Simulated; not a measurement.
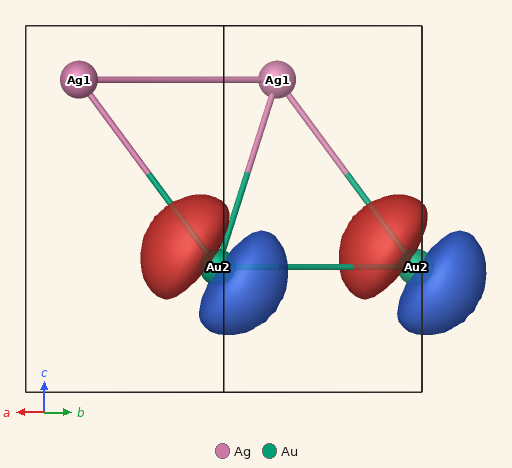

AgAu: one atom of the 2-atom cell (and its periodic copies) was moved a little. Density after less density before, blue at +0.5 and red at −0.5 e/Å³, seen along [110]; cell a = 2.94 Å, b = 2.94 Å, c = 4.70 Å, α = 90.00°, β = 90.00°, γ = 120.00°. The lobes lie largely inside the PAW sphere, where the density is a smoothed one.

Space group P-6m2; the calculation finds a residual pressure of about −5 GPa at this fixed cell. The cell comes from a database of computed structures, not from a measurement.

The calculation used DFT PBEsol, scalar-relativistic, plane waves, PAW.

**Which atom moved, and which way?**

Au2 moved towards the blue lobe, down and to the right in the picture. In the run the shift was 0.10 Å roughly along [−1 1 −1] in the axes of the cell drawn.

**How much does the computed force on the atom change?**

The force on it changes by 0.26 eV/Å along the move, against it: a stiffness of about 2.6 eV/Å² for this sublattice shift.

Timing: of two timed runs behind this (inputs of 2 atoms), the shorter took 29 s of wall time and the longer 1.7 min, on one thread of Arm Neoverse N1. The hosts were shared, and the program was a development build.
